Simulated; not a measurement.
A Fermi-surface calculation for TiPd (space group Pmma, No. 51).

The calculation's input:

```yaml
crystal:
  lattice:
    - [4.57045186, 0.0, 0.0]
    - [0.0, 2.77508999, 0.0]
    - [0.0, 0.0, 4.8757813]
  atoms:
    - { symbol: Ti, position: [0.25, 0.0, 0.70247786] }
    - { symbol: Ti, position: [0.75, 0.0, 0.29752214] }
    - { symbol: Pd, position: [0.25, 0.5, 0.18660448] }
    - { symbol: Pd, position: [0.75, 0.5, 0.81339552] }
basis:
  ecutwfc: 420
kpoints:
  mp_grid: { grid: [10, 14, 8] }
hamiltonian:
  xc: pbe
scf:
  occupations: { method: gaussian, width: 0.05 }
output:
  forces: true
  eigenvalues: true
  eigenstates:
    nscf_kmesh: { grid: [16, 26, 16] }
    top_band: c6
    de_dk: true
    localisation: true
  stress: true
checkpoint:
  write: ck
  compress: false
  write_wavefunctions: false
  write_every: 100000
```

Command:

```sh
dft run input.yaml --threads 1 --pin off --max-ram 3072MiB --backend cpu --events-out ev --progress --plain --runs-dir out
```

Computed with DFT PBE, scalar-relativistic, plane waves, PAW; levels and slopes on a dense k mesh at the converged density. No spin polarisation. k mesh for the levels: 16×26×16. Unrelaxed database geometry. The cell comes from a database of computed structures, not from a measurement.

Five bands cross the Fermi level; this is a three-dimensional metal. One further band (27) crosses it only in tiny pockets, up to 22 meV deep, and is left out of the picture of the sheets. The density of states at the Fermi level is 4.3 states/eV per primitive cell. The intraband plasma frequencies along the cartesian axes x, y and z of the cell as given are 3.6, 5.1 and 4.4 eV.

Band 28: one hole pocket centred at R (0.58 % of the zone); mean Fermi speed 4.0 × 10⁵ m/s; weight Pd (56 %) and Ti (44 %).
Band 29: one hole pocket centred at R (4.1 % of the zone) and two hole pockets on the T–Z line (each 0.27 % of the zone).
Band 30: an open sheet between a filled part that runs through the repeated zones in all directions and an empty one that does so in two; mean Fermi speed 2.9 × 10⁵ m/s; weight Ti (69 %) and Pd (31 %).
Band 31: an open sheet between a empty part that runs through the repeated zones in all directions and a filled one that does so in two and specks under 0.04 % of the zone, which the mesh doesn't resolve and which may come from the interpolation; mean Fermi speed 3.3 × 10⁵ m/s.
Band 32: one electron pocket centred at U (10 % of the zone); weight Ti (70 %) and Pd (30 %).
A pocket cut by a face of the zone is counted once with the part on the opposite face.
Weights are shares of the states' density in the atoms' Voronoi cells.
The shape of the surface of band 31 changes its kind within 0.03 eV of this level, so small parts may appear, vanish, join or separate.

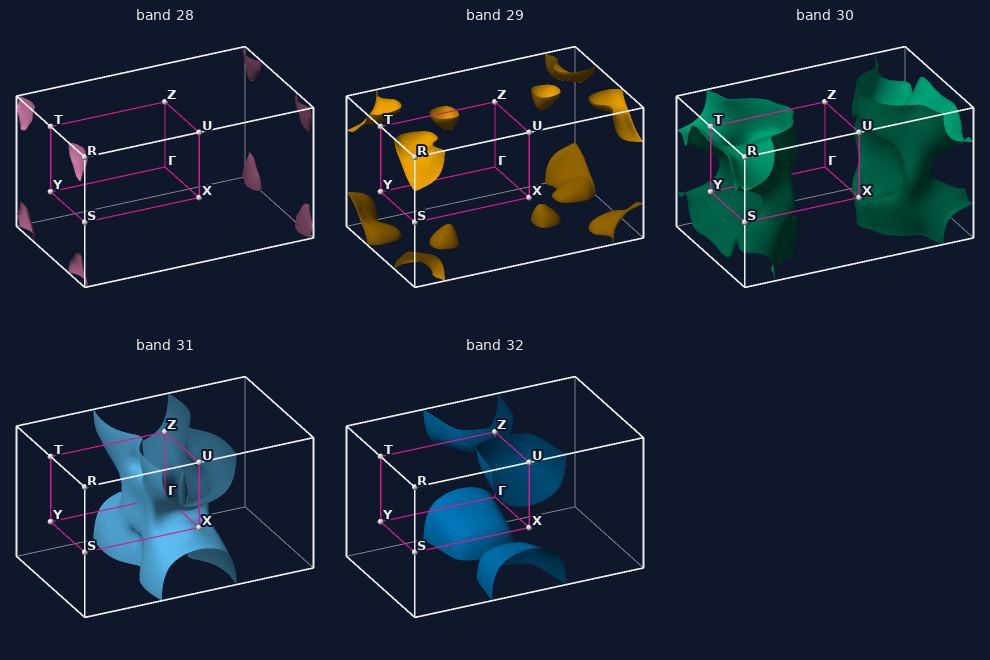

Each panel holds one band. The brighter face of a sheet looks towards empty states.

Spin-orbit coupling is left out; with Pd it can split, shift or remove sheets. A magnetic state wasn't tried and may lie lower. A band edge lies within 0.03 eV of the Fermi level, so pockets and density of states there aren't settled. Necks and pockets thinner than about two mesh steps aren't resolved, so separate pockets may in truth be joined.

The run (self-consistency and the dense mesh) took 97 s on 1 thread of Intel(R) Xeon(R) Platinum 8375C CPU @ 2.90GHz (Ice Lake) (shared host), peak memory 1.3 GiB.
